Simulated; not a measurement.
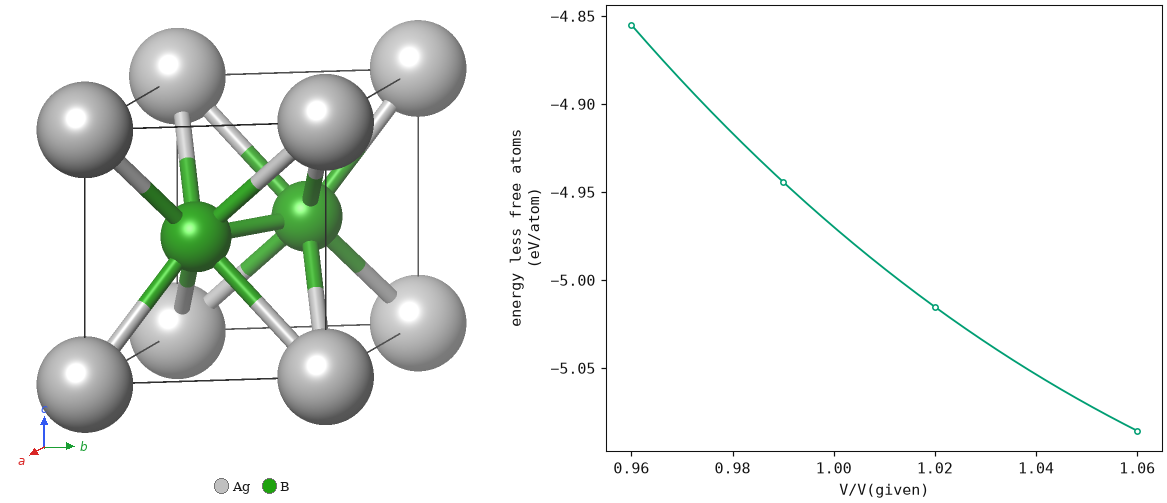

The plot gives the computed energy less free atoms against V/V(given) for AgB₂, space group P6/mmm (No. 191). The conventional cell is drawn beside the plot.

The given structure:
```yaml
crystal:
  lattice:
    - [3.00000, 0.00000, 0.00000]
    - [-1.50000, 2.59810, 0.00000]
    - [0.00000, 0.00000, 3.24000]
  atoms:
    - { symbol: Ag, position: [0.00000, 0.00000, 0.00000] }
    - { symbol: B, position: [0.33333, 0.66667, 0.50000] }
    - { symbol: B, position: [0.66667, 0.33333, 0.50000] }
```

Computed with an electronic-structure code: periodic Kohn-Sham DFT of a crystal at fixed atoms, scaled to the stated factor times the given cell; pressure positive in compression, energy less spherical unpolarised free atoms. Level: PBEsol.

| setting | value |
| --- | --- |
| method | all-electron LAPW |
| relativity | scalar |
| k mesh | 16×16×13 |
| occupations | Fermi–Dirac |
| smearing width | 0.05 eV |
| basis error target | 1 (meV/atom) |
| nucleus | Gaussian |

V(given) is 8.42 Å³/atom.

From this curve and the settings, what does the calculation give for the pressure at the same points?

The pressure falls from 62.9 GPa at V/V(given) 0.96 to 27.6 GPa at 1.06.

```tsv
V/V(given)	pressure (GPa)
0.96	62.9
0.99	50.5
1.02	39.8
1.06	27.6
```

Caveats: the volumes run don't bracket the minimum of the energy, so any equilibrium value is extrapolated; the atomic fractions, and in a volume scan the shape, are frozen while scaling, which makes layered, chain and framework solids too stiff.

Timing: 4 timed runs behind this (inputs of 3 atoms) took 38 s of wall time each, on one thread of Arm Neoverse V2. Launch command: `dft run input.yaml --threads 1 --pin off --max-ram 4096MiB --backend cpu --events-out ev --progress --plain --runs-dir out`. The hosts were shared, and the program was a development build.
